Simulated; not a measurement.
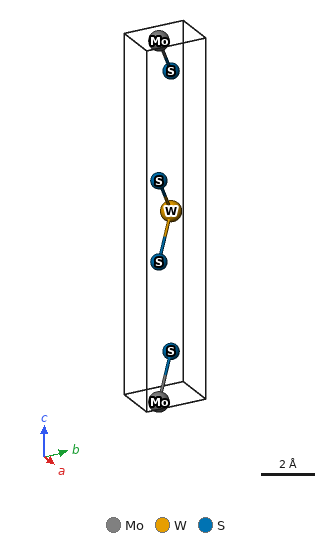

**Figure 1.** The structure as given in the input (ball-and-stick view of the cell of the calculation, seen slightly off an axis).

## Geometry relaxation, with input and output: MoWS₄ (part 1 of 2)

System: MoWS₄ (P-6m2, 6 atoms in the cell).
Method: DFT, PBE, plane waves, PAW, Ueff = 3 eV on Mo d, no spin polarisation.

The structure was made by a generator, so it may or may not be a known phase.

**Input file**
```yaml
crystal:
  lattice:
    - [3.1858230074, 0.0, 0.0]
    - [-1.5929115037, 2.7590036564, 0.0]
    - [0.0, 0.0, 13.9689850831]
  atoms:
    - { symbol: Mo, position: [0.6666666667, 0.3333333333, 0.0] }
    - { symbol: W, position: [0.3333333333, 0.6666666667, 0.5] }
    - { symbol: S, position: [0.6666666667, 0.3333333333, 0.3875021194] }
    - { symbol: S, position: [0.3333333333, 0.6666666667, 0.1118263547] }
    - { symbol: S, position: [0.6666666667, 0.3333333333, 0.6124978806] }
    - { symbol: S, position: [0.3333333333, 0.6666666667, 0.8881736453] }
basis:
  ecutwfc: 420
kpoints:
  mp_grid: { grid: [12, 12, 2] }
hamiltonian:
  xc: pbe
  hubbard: { sites: [{ species: Mo, l: d, u_eff: 3.0 }], double_counting: fll }
scf:
  occupations: { method: gaussian, width: 0.02 }
  n_extra_bands: 8
output:
  forces: true
  eigenvalues: true
  stress: true
relax:
  adjacent_minimum: "off"
  f_tol: 0.01
  max_steps: 80
  cell: { stress_tol: 0.05 }
```

Machine: 1 thread of Intel Xeon (Granite Rapids), 96 GiB of memory available, shared host.

Command:
```bash
dft run input.yaml --threads 1 --pin off --max-ram 2560MiB --backend cpu --events-out ev --progress --plain --runs-dir out
```

**What the program printed**
```
Mo: projections on atomic orbitals take those of the free atom [Ar 3d10] 4s2 4p6 4d5 5s1, of charge +0.00 (hamiltonian.pseudopotentials.projection_atoms); the dataset's partial waves leave at most 6.0e-6 of an orbital's norm unspanned inside its sphere
W: projections on atomic orbitals take those of the free atom [Kr 4d10 4f14] 5s2 5p6 5d4 6s2, of charge +0.00 (hamiltonian.pseudopotentials.projection_atoms); the dataset's partial waves leave at most 6.5e-5 of an orbital's norm unspanned inside its sphere
S: projections on atomic orbitals take those of the free atom [Ne] 3s2 3p4, of charge +0.00 (hamiltonian.pseudopotentials.projection_atoms); the dataset's partial waves leave at most 1.6e-7 of an orbital's norm unspanned inside its sphere
scf.n_extra_bands = 8 over 26 filled bands (N_el = 52.0): the run solves 34 bands
Engine: dft, x86_64-unknown-linux-gnu
Pseudopotentials: kind: paw
Pseudopotential: Mo, paw, valence charge 14, recommended cutoff 420 eV (normal), Mo.paw
Pseudopotential: W, paw, valence charge 14, recommended cutoff 420 eV (normal), W.paw
Pseudopotential: S, paw, valence charge 6, recommended cutoff 420 eV (normal), S.paw
Functional definition: PBE
  parameter kappa = 0.804
  parameter beta = 0.06672455060314922
  exchange = pbe_x(kappa = kappa, mu = beta*pi^2/3)
  correlation = pbe_c(beta = beta)
Crystal: 6 atoms, lattice volume = 122.783 Å³
Basis set: ecut = 420 eV, 2423 PW (Γ), exchange–correlation on 48×48×192 points (8 copies of the dense FFT grid, shifted against one another)
Bands: 34, of which v1, the nominal top of the filled ones, is band 26 counted from 1 (25 counted from 0)
Symmetry: 12 space group operations
Space group: P-6m2 (ITA 187), of the structure as read, at distance tolerance 5.0e-5 Å
k-points: 38 of 288 (time reversal used)
Non-local potential: Mo, projectors of the file, l = 0: 3, l = 1: 2, l = 2: 2, l = 3: 1
Non-local potential: W, projectors of the file, l = 0: 3, l = 1: 2, l = 2: 2, l = 3: 1
Non-local potential: S, projectors of the file, l = 0: 2, l = 1: 2, l = 2: 2
PAW form: soft (Blöchl's): semilocal exchange-correlation on the pseudo side does not see the compensation charge
PAW one-centre angular grid: Mo, 590 points (default); XC on 64 Gauss nodes
PAW one-centre angular grid: W, 590 points (default); XC on 64 Gauss nodes
PAW one-centre angular grid: S, 110 points (default); XC on 64 Gauss nodes
Initial wavefunctions: pseudopotential atomic-orbital guess
Functional: x = pbe(κ = 0.804, μ = 0.2195149727645171), c = pbe(β = 0.06672455060314922)
SCF iter   1: F=—  HF=-18951.573246 eV  |F-HF|=—  |Δ(HF+E_count)|=         —  Δρ=4.85e-2  dr2=3.61e0  ethr=3.10e-3  ⟨swp⟩=7.3  Hψ=6418  notcnv=0
preconditioner: auto → Resta (q_TF=auto, 2.364 Å⁻¹)  ε∞=6.4  [insulator: Δε(μ)=1.114 eV  Ē_g=8.666 eV  σ=0.020 eV  W_gap=1.00  n_scr=28 (ndim 8)  ℏωp=20.1 eV  f_vac=0.107  D(μ)=0.00/eV (n_scr^D=0)  ε∞_Penn≈6.4]
SCF iter   2: F=—  HF=-18950.780300 eV  |F-HF|=—  |Δ(HF+E_count)|=   7.93e-1  Δρ=2.22e-2  dr2=1.26e0  ethr=3.10e-3  ⟨swp⟩=2.5  Hψ=2585  notcnv=0  defer=51
SCF iter   3: F=—  HF=-18950.587526 eV  |F-HF|=—  |Δ(HF+E_count)|=   1.93e-1  Δρ=1.20e-2  dr2=2.33e-1  ethr=2.42e-3  ⟨swp⟩=2.0  Hψ=1821  notcnv=0  defer=51
SCF iter   4: F=—  HF=-18950.539214 eV  |F-HF|=—  |Δ(HF+E_count)|=   4.83e-2  Δρ=2.45e-3  dr2=1.51e-2  ethr=4.49e-4  ⟨swp⟩=2.2  Hψ=2295  notcnv=0  defer=55
SCF iter   5: F=—  HF=-18950.542426 eV  |F-HF|=—  |Δ(HF+E_count)|=   3.21e-3  Δρ=1.60e-3  dr2=9.41e-3  ethr=2.91e-5  ⟨swp⟩=2.3  Hψ=2179  notcnv=0  defer=58
SCF iter   6: F=—  HF=-18950.541758 eV  |F-HF|=—  |Δ(HF+E_count)|=   6.68e-4  Δρ=5.55e-4  dr2=6.82e-4  ethr=1.81e-5  ⟨swp⟩=2.1  Hψ=1914  notcnv=0  defer=58
SCF iter   7: F=—  HF=-18950.542376 eV  |F-HF|=—  |Δ(HF+E_count)|=   6.19e-4  Δρ=1.43e-4  dr2=6.25e-5  ethr=1.31e-6  ⟨swp⟩=2.0  Hψ=1943  notcnv=0  defer=58
SCF iter   8: F=—  HF=-18950.542436 eV  |F-HF|=—  |Δ(HF+E_count)|=   5.93e-5  Δρ=3.39e-5  dr2=3.73e-6  ethr=1.20e-7  ⟨swp⟩=2.1  Hψ=1932  notcnv=0  defer=58
SCF iter   9: F=—  HF=-18950.542436 eV  |F-HF|=—  |Δ(HF+E_count)|=   7.74e-7  Δρ=1.08e-5  dr2=6.83e-7  ethr=7.16e-9  ⟨swp⟩=2.0  Hψ=1801  notcnv=0  defer=58
SCF iter  10: F=—  HF=-18950.542436 eV  |F-HF|=—  |Δ(HF+E_count)|=   7.86e-8  Δρ=4.61e-6  dr2=1.11e-7  ethr=1.31e-9  ⟨swp⟩=2.0  Hψ=1737  notcnv=0  defer=58
SCF iter  11: F=-18950.542436 eV  HF=-18950.542436 eV  |F-HF|=3.61e-8  |Δ(HF+E_count)|=   5.58e-9  Δρ=4.24e-6  dr2=5.51e-8  ethr=1.92e-10  ⟨swp⟩=11.1  Hψ=5022  notcnv=0
SCF 1 converged in 11 iterations: F = -18950.542436 eV  dr2 = 5.51e-8
  greatest PAW one-centre occupation: 1.000 electrons in one spin orbital (limit 2), on the W atom at site 1 (counted from 0), in its partial waves of l = 0
relax step   1: F+E_penalty+E_count = -18950.54243631 eV  Δ(F+E_penalty+E_count) = +0.000e0 eV  max|allowed force component| = 1.114e-2 eV/Å  Δτ_max = 0.0000 Å  P = +0.125 GPa  Ω = 122.783 Å³  (11 SCF iters, dr2 threshold 1.00e-7 eV, accepted)
Crystal: 6 atoms, lattice volume = 123.845 Å³
Initial density: handed on by an earlier stage of this run
Initial wavefunctions: those handed on with the density
iter 1 solved again at ethr=2.07e-6 eV; its pass at ethr=3.10e-3 eV (dr2=1.08e-3 eV) is discarded
SCF iter   1: F=—  HF=-18950.543096 eV  |F-HF|=—  |Δ(HF+E_count)|=         —  Δρ=8.74e-4  dr2=9.74e-4  ethr=2.07e-6  ⟨swp⟩=3.5  Hψ=7199  notcnv=0
preconditioner: auto → Resta (q_TF=auto, 2.361 Å⁻¹)  ε∞=6.8  [insulator: Δε(μ)=1.045 eV  Ē_g=8.349 eV  σ=0.020 eV  W_gap=1.00  n_scr=28 (ndim 8)  ℏωp=20.0 eV  f_vac=0.140  D(μ)=0.00/eV (n_scr^D=0)  ε∞_Penn≈6.8]
SCF iter   2: F=—  HF=-18950.542920 eV  |F-HF|=—  |Δ(HF+E_count)|=   1.77e-4  Δρ=4.65e-4  dr2=3.45e-4  ethr=1.87e-6  ⟨swp⟩=1.5  Hψ=1485  notcnv=0
SCF iter   3: F=—  HF=-18950.542874 eV  |F-HF|=—  |Δ(HF+E_count)|=   4.57e-5  Δρ=1.96e-4  dr2=9.69e-5  ethr=6.63e-7  ⟨swp⟩=2.0  Hψ=1742  notcnv=0
SCF iter   4: F=—  HF=-18950.542864 eV  |F-HF|=—  |Δ(HF+E_count)|=   9.60e-6  Δρ=6.84e-5  dr2=1.68e-5  ethr=1.86e-7  ⟨swp⟩=2.1  Hψ=1663  notcnv=0
SCF iter   5: F=—  HF=-18950.542868 eV  |F-HF|=—  |Δ(HF+E_count)|=   3.96e-6  Δρ=1.68e-5  dr2=1.69e-6  ethr=3.23e-8  ⟨swp⟩=2.0  Hψ=1660  notcnv=0
SCF iter   6: F=—  HF=-18950.542869 eV  |F-HF|=—  |Δ(HF+E_count)|=   5.90e-7  Δρ=7.51e-6  dr2=3.07e-7  ethr=3.25e-9  ⟨swp⟩=2.0  Hψ=1820  notcnv=0
SCF iter   7: F=—  HF=-18950.542869 eV  |F-HF|=—  |Δ(HF+E_count)|=   4.50e-9  Δρ=5.83e-6  dr2=1.21e-7  ethr=5.90e-10  ⟨swp⟩=2.0  Hψ=1820  notcnv=0
SCF iter   8: F=-18950.542869 eV  HF=-18950.542869 eV  |F-HF|=1.06e-8  |Δ(HF+E_count)|=   2.82e-8  Δρ=1.89e-6  dr2=2.02e-8  ethr=9.11e-11  ⟨swp⟩=3.2  Hψ=4955  notcnv=0
SCF 2 converged in 8 iterations: F = -18950.542869 eV  dr2 = 2.02e-8
relax step   2: F+E_penalty+E_count = -18950.54286874 eV  Δ(F+E_penalty+E_count) = -4.324e-4 eV  max|allowed force component| = 2.467e-2 eV/Å  Δτ_max = 0.0121 Å  P = -0.013 GPa  Ω = 123.845 Å³  energy of the carried Pulay correction = -1.307e-4 eV  (8 SCF iters, dr2 threshold 4.74e-8 eV, accepted)
Crystal: 6 atoms, lattice volume = 124.855 Å³
Basis set: ecut = 420 eV, 2435 PW (Γ), exchange–correlation on 48×48×192 points (8 copies of the dense FFT grid, shifted against one another)
iter 1 solved again at ethr=2.44e-6 eV; its pass at ethr=3.10e-3 eV (dr2=1.27e-3 eV) is discarded
SCF iter   1: F=—  HF=-18950.544035 eV  |F-HF|=—  |Δ(HF+E_count)|=         —  Δρ=1.09e-3  dr2=1.28e-3  ethr=2.44e-6  ⟨swp⟩=2.8  Hψ=7273  notcnv=0
preconditioner: auto → Resta (q_TF=auto, 2.358 Å⁻¹)  ε∞=6.7  [insulator: Δε(μ)=1.062 eV  Ē_g=8.348 eV  σ=0.020 eV  W_gap=1.00  n_scr=28 (ndim 8)  ℏωp=19.9 eV  f_vac=0.150  D(μ)=0.00/eV (n_scr^D=0)  ε∞_Penn≈6.7]
SCF iter   2: F=—  HF=-18950.543849 eV  |F-HF|=—  |Δ(HF+E_count)|=   1.86e-4  Δρ=5.48e-4  dr2=3.54e-4  ethr=2.44e-6  ⟨swp⟩=2.4  Hψ=1648  notcnv=0
SCF iter   3: F=—  HF=-18950.543820 eV  |F-HF|=—  |Δ(HF+E_count)|=   2.98e-5  Δρ=2.85e-4  dr2=1.04e-4  ethr=6.80e-7  ⟨swp⟩=2.0  Hψ=1461  notcnv=0
SCF iter   4: F=—  HF=-18950.543819 eV  |F-HF|=—  |Δ(HF+E_count)|=   9.61e-7  Δρ=6.05e-5  dr2=1.50e-5  ethr=2.00e-7  ⟨swp⟩=2.0  Hψ=1751  notcnv=0
SCF iter   5: F=—  HF=-18950.543822 eV  |F-HF|=—  |Δ(HF+E_count)|=   3.03e-6  Δρ=4.74e-5  dr2=8.84e-6  ethr=2.88e-8  ⟨swp⟩=2.0  Hψ=1810  notcnv=0
SCF iter   6: F=—  HF=-18950.543821 eV  |F-HF|=—  |Δ(HF+E_count)|=   4.37e-7  Δρ=1.27e-5  dr2=6.85e-7  ethr=1.70e-8  ⟨swp⟩=2.0  Hψ=1800  notcnv=0
SCF iter   7: F=-18950.543821 eV  HF=-18950.543821 eV  |F-HF|=5.25e-8  |Δ(HF+E_count)|=   2.10e-7  Δρ=3.39e-6  dr2=9.04e-8  ethr=5.19e-10  ⟨swp⟩=5.9  Hψ=5411  notcnv=0
SCF 3 converged in 7 iterations: F = -18950.543821 eV  dr2 = 9.04e-8
relax step   3: F+E_penalty+E_count = -18950.54382136 eV  Δ(F+E_penalty+E_count) = -9.526e-4 eV  max|allowed force component| = 2.380e-2 eV/Å  Δτ_max = 0.0132 Å  P = +0.010 GPa  Ω = 124.855 Å³  energy of the carried Pulay correction = -2.539e-4 eV  (7 SCF iters, dr2 threshold 2.70e-7 eV, accepted)
Crystal: 6 atoms, lattice volume = 126.696 Å³
Basis set: ecut = 420 eV, 2485 PW (Γ), exchange–correlation on 48×48×192 points (8 copies of the dense FFT grid, shifted against one another)
iter 1 solved again at ethr=6.36e-6 eV; its pass at ethr=3.10e-3 eV (dr2=3.31e-3 eV) is discarded
SCF iter   1: F=—  HF=-18950.545317 eV  |F-HF|=—  |Δ(HF+E_count)|=         —  Δρ=1.83e-3  dr2=3.59e-3  ethr=6.36e-6  ⟨swp⟩=2.6  Hψ=7675  notcnv=0
preconditioner: auto → Resta (q_TF=auto, 2.352 Å⁻¹)  ε∞=6.6  [insulator: Δε(μ)=1.126 eV  Ē_g=8.340 eV  σ=0.020 eV  W_gap=1.00  n_scr=28 (ndim 8)  ℏωp=19.8 eV  f_vac=0.162  D(μ)=0.00/eV (n_scr^D=0)  ε∞_Penn≈6.6]
SCF iter   2: F=—  HF=-18950.544786 eV  |F-HF|=—  |Δ(HF+E_count)|=   5.31e-4  Δρ=9.26e-4  dr2=1.07e-3  ethr=6.36e-6  ⟨swp⟩=2.6  Hψ=1761  notcnv=0
SCF iter   3: F=—  HF=-18950.544697 eV  |F-HF|=—  |Δ(HF+E_count)|=   8.84e-5  Δρ=4.65e-4  dr2=2.92e-4  ethr=2.06e-6  ⟨swp⟩=2.0  Hψ=1471  notcnv=0
SCF iter   4: F=—  HF=-18950.544695 eV  |F-HF|=—  |Δ(HF+E_count)|=   2.36e-6  Δρ=1.07e-4  dr2=4.72e-5  ethr=5.62e-7  ⟨swp⟩=2.4  Hψ=1938  notcnv=0
SCF iter   5: F=—  HF=-18950.544707 eV  |F-HF|=—  |Δ(HF+E_count)|=   1.17e-5  Δρ=8.47e-5  dr2=2.93e-5  ethr=9.07e-8  ⟨swp⟩=2.0  Hψ=1834  notcnv=0
SCF iter   6: F=—  HF=-18950.544705 eV  |F-HF|=—  |Δ(HF+E_count)|=   1.36e-6  Δρ=2.31e-5  dr2=2.31e-6  ethr=5.64e-8  ⟨swp⟩=2.0  Hψ=1796  notcnv=0
SCF iter   7: F=—  HF=-18950.544706 eV  |F-HF|=—  |Δ(HF+E_count)|=   7.06e-7  Δρ=6.18e-6  dr2=2.98e-7  ethr=4.44e-9  ⟨swp⟩=2.0  Hψ=1803  notcnv=0
SCF iter   8: F=-18950.544706 eV  HF=-18950.544706 eV  |F-HF|=2.85e-8  |Δ(HF+E_count)|=   3.62e-8  Δρ=2.67e-6  dr2=5.15e-8  ethr=3.06e-10  ⟨swp⟩=5.8  Hψ=5060  notcnv=0
SCF 4 converged in 8 iterations: F = -18950.544706 eV  dr2 = 5.15e-8
relax step   4: F+E_penalty+E_count = -18950.54470597 eV  Δ(F+E_penalty+E_count) = -8.846e-4 eV  max|allowed force component| = 4.143e-2 eV/Å  Δτ_max = 0.0229 Å  P = -0.103 GPa  Ω = 126.696 Å³  energy of the carried Pulay correction = -4.760e-4 eV  (8 SCF iters, dr2 threshold 1.59e-7 eV, accepted)
Crystal: 6 atoms, lattice volume = 128.996 Å³
Basis set: ecut = 420 eV, 2545 PW (Γ), exchange–correlation on 48×48×192 points (8 copies of the dense FFT grid, shifted against one another)
iter 1 solved again at ethr=1.36e-5 eV; its pass at ethr=3.10e-3 eV (dr2=7.07e-3 eV) is discarded
SCF iter   1: F=—  HF=-18950.546216 eV  |F-HF|=—  |Δ(HF+E_count)|=         —  Δρ=2.49e-3  dr2=6.96e-3  ethr=1.36e-5  ⟨swp⟩=2.7  Hψ=7418  notcnv=0
preconditioner: auto → Resta (q_TF=auto, 2.345 Å⁻¹)  ε∞=6.5  [insulator: Δε(μ)=1.154 eV  Ē_g=8.349 eV  σ=0.020 eV  W_gap=1.00  n_scr=28 (ndim 8)  ℏωp=19.6 eV  f_vac=0.178  D(μ)=0.00/eV (n_scr^D=0)  ε∞_Penn≈6.5]
SCF iter   2: F=—  HF=-18950.545163 eV  |F-HF|=—  |Δ(HF+E_count)|=   1.05e-3  Δρ=1.24e-3  dr2=2.01e-3  ethr=1.34e-5  ⟨swp⟩=2.5  Hψ=1941  notcnv=0
SCF iter   3: F=—  HF=-18950.544970 eV  |F-HF|=—  |Δ(HF+E_count)|=   1.93e-4  Δρ=6.46e-4  dr2=5.90e-4  ethr=3.87e-6  ⟨swp⟩=2.0  Hψ=1479  notcnv=0
SCF iter   4: F=—  HF=-18950.544934 eV  |F-HF|=—  |Δ(HF+E_count)|=   3.57e-5  Δρ=1.41e-4  dr2=9.06e-5  ethr=1.13e-6  ⟨swp⟩=2.0  Hψ=1761  notcnv=0
SCF iter   5: F=—  HF=-18950.544948 eV  |F-HF|=—  |Δ(HF+E_count)|=   1.41e-5  Δρ=1.17e-4  dr2=5.62e-5  ethr=1.74e-7  ⟨swp⟩=2.0  Hψ=1805  notcnv=0
SCF iter   6: F=—  HF=-18950.544943 eV  |F-HF|=—  |Δ(HF+E_count)|=   4.81e-6  Δρ=3.18e-5  dr2=4.64e-6  ethr=1.08e-7  ⟨swp⟩=2.0  Hψ=1737  notcnv=0
SCF iter   7: F=—  HF=-18950.544944 eV  |F-HF|=—  |Δ(HF+E_count)|=   1.00e-6  Δρ=8.45e-6  dr2=6.89e-7  ethr=8.91e-9  ⟨swp⟩=2.0  Hψ=1790  notcnv=0
SCF iter   8: F=-18950.544944 eV  HF=-18950.544944 eV  |F-HF|=5.44e-8  |Δ(HF+E_count)|=   1.42e-7  Δρ=3.58e-6  dr2=1.06e-7  ethr=2.06e-10  ⟨swp⟩=4.0  Hψ=5191  notcnv=0
SCF 5 converged in 8 iterations: F = -18950.544944 eV  dr2 = 1.06e-7
relax step   5: F+E_penalty+E_count = -18950.54494422 eV  Δ(F+E_penalty+E_count) = -2.382e-4 eV  max|allowed force component| = 3.083e-2 eV/Å  Δτ_max = 0.0315 Å  P = +0.161 GPa  Ω = 128.996 Å³  energy of the carried Pulay correction = -7.490e-4 eV  (8 SCF iters, dr2 threshold 1.07e-7 eV, accepted)
Crystal: 6 atoms, lattice volume = 129.163 Å³
Basis set: ecut = 420 eV, 2569 PW (Γ), exchange–correlation on 48×48×192 points (8 copies of the dense FFT grid, shifted against one another)
iter 1 solved again at ethr=5.03e-8 eV; its pass at ethr=3.10e-3 eV (dr2=2.62e-5 eV) is discarded
SCF iter   1: F=—  HF=-18950.545025 eV  |F-HF|=—  |Δ(HF+E_count)|=         —  Δρ=1.04e-4  dr2=2.71e-5  ethr=5.03e-8  ⟨swp⟩=3.0  Hψ=6616  notcnv=0
preconditioner: auto → Resta (q_TF=auto, 2.344 Å⁻¹)  ε∞=6.5  [insulator: Δε(μ)=1.137 eV  Ē_g=8.352 eV  σ=0.020 eV  W_gap=1.00  n_scr=28 (ndim 8)  ℏωp=19.6 eV  f_vac=0.176  D(μ)=0.00/eV (n_scr^D=0)  ε∞_Penn≈6.5]
SCF iter   2: F=—  HF=-18950.545020 eV  |F-HF|=—  |Δ(HF+E_count)|=   4.80e-6  Δρ=5.21e-5  dr2=5.62e-6  ethr=5.03e-8  ⟨swp⟩=2.2  Hψ=1530  notcnv=0
SCF iter   3: F=—  HF=-18950.545019 eV  |F-HF|=—  |Δ(HF+E_count)|=   1.14e-6  Δρ=2.14e-5  dr2=1.74e-6  ethr=1.08e-8  ⟨swp⟩=2.0  Hψ=1908  notcnv=0
SCF iter   4: F=—  HF=-18950.545019 eV  |F-HF|=—  |Δ(HF+E_count)|=   2.85e-7  Δρ=7.16e-6  dr2=3.27e-7  ethr=3.35e-9  ⟨swp⟩=2.1  Hψ=1545  notcnv=0
SCF iter   5: F=-18950.545019 eV  HF=-18950.545019 eV  |F-HF|=1.13e-7  |Δ(HF+E_count)|=   8.01e-8  Δρ=4.68e-6  dr2=1.33e-7  ethr=2.78e-10  ⟨swp⟩=5.6  Hψ=4784  notcnv=0
SCF 6 converged in 5 iterations: F = -18950.545019 eV  dr2 = 1.33e-7
relax step   6: F+E_penalty+E_count = -18950.54501886 eV  Δ(F+E_penalty+E_count) = -7.465e-5 eV  max|allowed force component| = 1.189e-2 eV/Å  Δτ_max = 0.0004 Å  P = -0.009 GPa  Ω = 129.163 Å³  energy of the carried Pulay correction = -7.686e-4 eV  (5 SCF iters, dr2 threshold 1.45e-7 eV, accepted)
Crystal: 6 atoms, lattice volume = 129.284 Å³
iter 1 solved again at ethr=3.76e-8 eV; its pass at ethr=3.10e-3 eV (dr2=1.96e-5 eV) is discarded
```

Timing: the run behind this (6 atoms in its input) took 71 s on one thread of Intel Xeon 6975P-C (Granite Rapids). The machine was shared, so the time is rough. The program was a development build.
